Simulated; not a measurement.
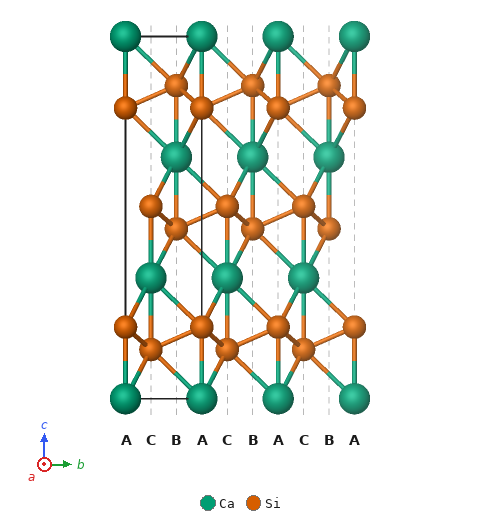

Projection along an edge of the hexagonal mesh, stacking direction c upwards. The dashed lines mark the three columns A (0, 0), B (1/3, 2/3) and C (2/3, 1/3). The sequence starts with the first layer at or above the cell's origin.

The compound is CaSi₂ (space group R-3m, No. 166), taken as coordinates from a relaxation with the program, DFT PBEsol, scalar-relativistic, plane waves, PAW.

List the layers of one repeat.

Answer. Ca(A) – Si(C) – Si(A) – Ca(C) – Si(B) – Si(C) – Ca(B) – Si(A) – Si(B) (nine layers in 15.66 Å).

Heights of the layers:

```
layer  atoms (column)  height (Å)  to next (Å)
    1           Ca(A)        0.00         2.13
    2           Si(C)        2.13         0.97
    3           Si(A)        3.09         2.13
    4           Ca(C)        5.22         2.13
    5           Si(B)        7.35         0.97
    6           Si(C)        8.31         2.13
    7           Ca(B)       10.44         2.13
    8           Si(A)       12.57         0.97
    9           Si(B)       13.53         2.13
```

The PBEsol cell relaxation behind this (3 atoms in its input) took 18 s (wall time) on one thread of Intel Xeon 6975P-C (Granite Rapids), with a peak memory of 0.56 GiB. The host was shared with other jobs. The program was a development build.
